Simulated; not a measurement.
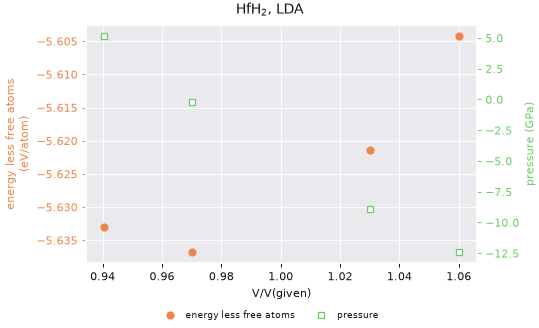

The figure shows the energy less free atoms and pressure against V/V(given) for HfH₂, space group I4/mmm (No. 139).

Cell as given: a = 3.254 Å, b = 3.254 Å, c = 3.254 Å, α = 115.74°, β = 115.74°, γ = 97.54°; 3 atoms.

Calculation: periodic Kohn-Sham DFT of a crystal at fixed atoms, scaled to the stated factor times the given cell; pressure positive in compression, energy less spherical unpolarised free atoms. Level: LDA.

method all-electron LAPW; relativity scalar; k mesh 15×15×15; occupations Fermi–Dirac; smearing width 0.03 eV; basis error target 0.5 (meV/atom); nucleus Gaussian.

V(given) is 8.57 Å³/atom.

Tabulate the plotted points.

```
V/V(given)  energy less free atoms (eV/atom)  pressure (GPa)
     0.941                           -5.6330             5.2
     0.970                           -5.6368            -0.2
     1.030                           -5.6214            -8.9
     1.060                           -5.6042           -12.4
```

Keep in mind: no spin-orbit coupling on heavy atoms; the atomic fractions, and in a volume scan the shape, are frozen while scaling, which makes layered, chain and framework solids too stiff.

Time and hardware: 4 timed runs behind this (inputs of 3 atoms) took 36 to 38 s of wall time each, on one thread of Intel Xeon 6975P-C (Granite Rapids). Launch command: `dft run input.yaml --threads 1 --pin off --max-ram 4096MiB --backend cpu --events-out ev --progress --plain --runs-dir out`. The hosts were shared, so the times are rough. The program was a development build.
